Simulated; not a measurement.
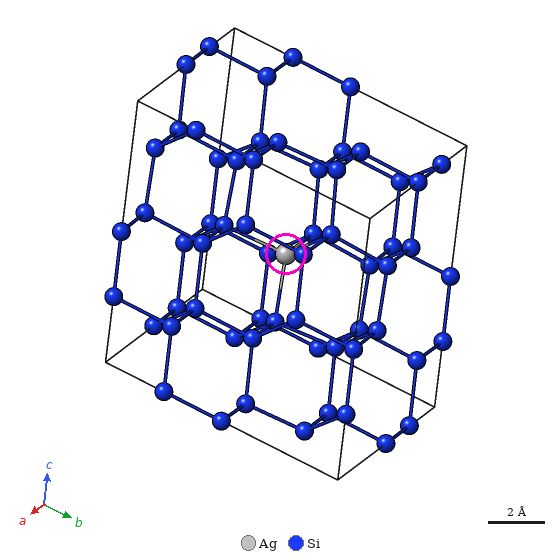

Ball-and-stick drawing of the structure, looking slightly off an axis. The wireframe shows the supercell. The host is Si, in a cell of 32 sites, and the cell carries a charge of +1. A ring marks the defect's site.

Q: Which defect is modelled here, and what are its neighbours?

A: Silver on a silicon site (a substitutional impurity). It is bonded to four Si in a tetrahedral arrangement at about 2.5 Å.

The atoms were relaxed in the host's cell with the program, DFT PBEsol, scalar-relativistic, plane waves, PAW.

The PBEsol relaxation behind this (32 atoms in its input) needed 7.7 min of wall time on 4 threads of Intel Xeon at 2.1 GHz (Emerald Rapids), with a peak memory of 2 GiB. The machine was shared, and the program was a development build.
